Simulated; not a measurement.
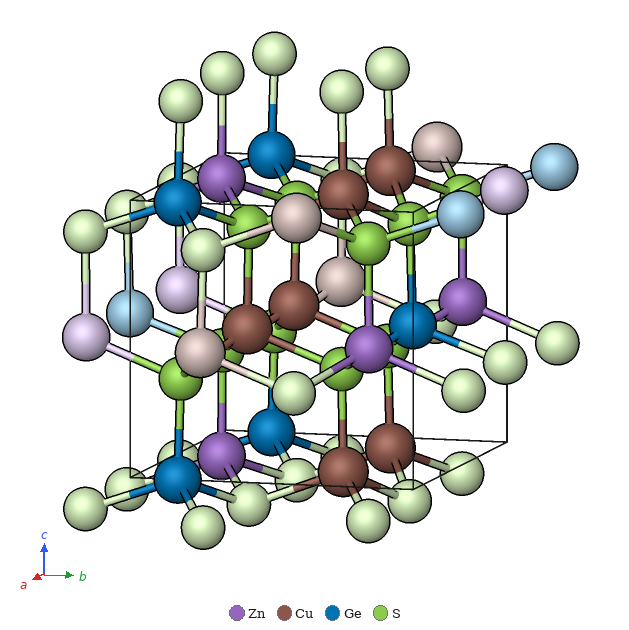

Structure drawing (ball-and-stick), viewed slightly off an axis. The edges of the conventional unit cell are marked. Bonded neighbours in the next cells are drawn too, in fainter colours.

ZnCu2GeS4, space group Pmn2_1 (No. 31), a = 7.414 Å, b = 6.481 Å, c = 6.170 Å, α = 90.00°, β = 90.00°, γ = 90.00°. The structure comes from a structure listed in the Materials Project. Earlier steps of the study may have refined or changed the cell and positions. A calculation with the program used it as input.

This one geometry was computed with an electronic-structure code (DFT, plane waves, PAW) at five levels of theory: PBE with spin-orbit coupling, r2SCAN, PBE0, HSE06 and PBE. It was relaxed beforehand with r2SCAN.

Question: Which level gives the highest pressure at this volume, and what does that say about its equilibrium volume?

Answer: Highest: PBE with spin-orbit coupling (2.6 GPa) and PBE (2.6 GPa), which points to the largest equilibrium volume. Lowest, with the smallest volume: r2SCAN (0.0 GPa). Levels within 0.5 GPa of each other can't be told apart.

Question: How does the band gap change with the level of theory?

Answer: PBE with spin-orbit coupling: a gap of 0.58 eV, direct; PBE: a gap of 0.58 eV, direct; r2SCAN: a gap of 0.91 eV, direct; HSE06: a gap of 1.79 eV, direct; PBE0: a gap of 2.50 eV, direct.

Question: Collect the results in a table.

Answer:
| level | cutoff (eV) | k-mesh of the run's cell | gap (eV) | pressure (GPa) |
| --- | --- | --- | --- | --- |
| PBE with spin-orbit coupling | 420 | 4×4×4 | 0.58 | 2.6 |
| r2SCAN | 500 | 4×4×4 | 0.91 | 0.0 |
| PBE0 | 420 | 2×2×2 | 2.50 | 1.1 |
| HSE06 | 420 | 2×2×2 | 1.79 | 1.3 |
| PBE | 420 | 4×4×4 | 0.58 | 2.6 |

Gaps are taken on the k-mesh or band path of each run.

Timing: 5 timed runs behind this (inputs of 16 atoms) took 20 to 70 s of wall time each (median 28 s), on one NVIDIA H100 GPU, with 2 threads of AMD EPYC 7R13 (Zen 3). Among them: r2SCAN single point, 22 s; PBE band structure, 28 s; HSE06 single point, 53 s; PBE0 single point, 70 s. This isn't a like-for-like benchmark. The hosts were shared with other jobs. The program was a development build.
